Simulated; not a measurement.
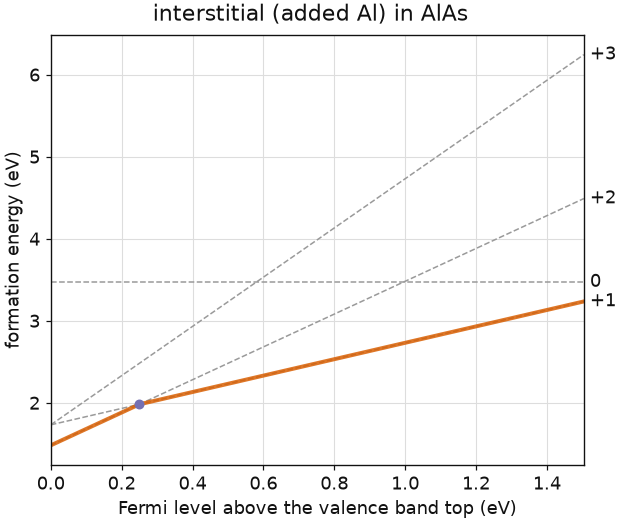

The picture above shows the formation energy of each charge state against the Fermi level for interstitial (added Al) in AlAs. The thick line follows the lowest charge state; the axis spans the host's computed gap.

The given structure:
```yaml
crystal:
  lattice:
    - [0.00000, 2.86400, 2.86400]
    - [2.86400, 0.00000, 2.86400]
    - [2.86400, 2.86400, 0.00000]
  atoms:
    - { symbol: Al, position: [0.00000, 0.00000, 0.00000] }
    - { symbol: As, position: [0.75000, 0.75000, 0.75000] }
```

Method: charge states of a point defect in a periodic supercell, each relaxed, energies over the elements' standard states with the Fermi level at the host's valence band top, point-charge and potential alignment terms added, no band filling term, levels over that top; plane waves with PAW datasets; energies extrapolated to zero smearing. Level: PBE, allowed.

host atoms in supercell 32; wave cutoff 420 eV; k mesh 2×2×2; occupations Gaussian; smearing width 0.01 eV; k shift (0.5, 0.5, 0.5) (mesh steps); start displacement 0 Å; defect kind interstitial; added element Al; defect place (0.25, 0.25, 0.25) (fraction of the host cell vector); host gap 1.504 eV; static dielectric xx yy zz (11.56, 11.56, 11.56).

> Where do the charge transition levels lie?

The stable charge changes at 0.25 eV (+2/+1) above the valence band top.

> Which charge is stable in p-type, intrinsic and n-type conditions?

Of the charges run, the lowest is +2 at the valence band top, +1 at mid-gap and +1 at the conduction band bottom, 1.50 eV higher.

Keep in mind: charged cell in a neutralising background; coarse k mesh; fractional moment from partly filled bands; narrow smearing for a metal; small supercell; symmetry that the supercell leaves at the site kept.

The computed values:

```
charge  formation energy with the Fermi level at the valence band top (eV)
    +3                                                                1.73
    +2                                                                1.48
    +1                                                                1.73
     0                                                                3.47
```

Wall time of the runs: PBE single point (32 atoms), 13 s; PBE relaxation (4 runs, 33 atoms), 40 s to 2 min each. They ran on 4 threads of Arm Neoverse V1. Launch command: `dft run input.yaml --threads 4 --pin off --max-ram 6144MiB --backend cpu --events-out ev --progress --plain --runs-dir out`. This isn't a like-for-like benchmark. The machines were shared with other jobs. The program was a development build.
